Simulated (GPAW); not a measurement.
System: a slab of Cu, 6 atoms in the cell.

```xyz
6
Lattice="2.5037 0.0000 0.0000 -1.2518 2.1682 0.0000 0.0000 0.0000 24.5756" Properties=species:S:1:pos:R:3 pbc="T T T"
Cu    0.0000    1.4455   17.4581
Cu    1.2518    0.7227   13.3202
Cu    0.0000    0.0000   15.3901
Cu    0.0000    1.4455   11.2554
Cu    1.2518    0.7227    7.1174
Cu    0.0000    0.0000    9.1855
```

Level of theory: PBEsol, PAW data sets generated in the run's folder for this functional, no spin polarisation, no spin-orbit coupling, 8×8×1 k mesh, 600 eV cutoff, Fermi-Dirac smearing of 0.05 eV; code GPAW.

What will the band structure look like? The path is Γ–M–K–Γ.

A metal: 7 bands cross the Fermi level along this path. Bands cross the Fermi level on every line of the path. At M the nearest levels lie 0.53 eV below and 0.29 eV above the Fermi level.

The k mesh is coarse (spacing up to 0.36 Å⁻¹), so the values aren't converged.

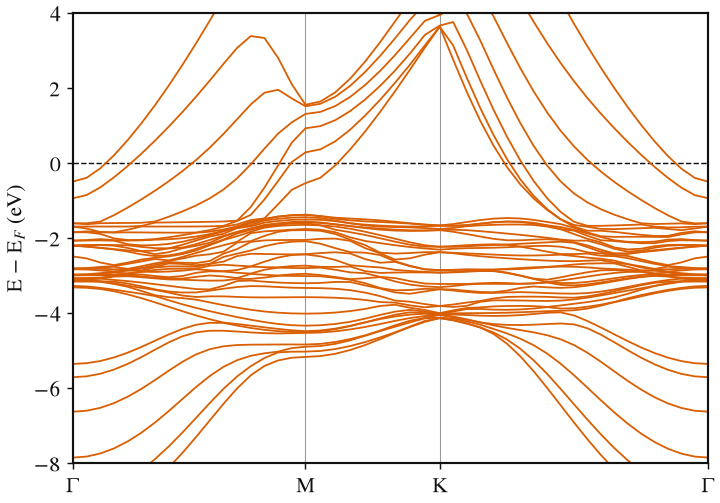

Band structure. Energies are counted from the Fermi level.

Run time: the PBEsol band structure behind this (6 atoms in its input) took 9.7 min of wall time on one thread of Arm Neoverse V1. The host was shared, so the time is rough.
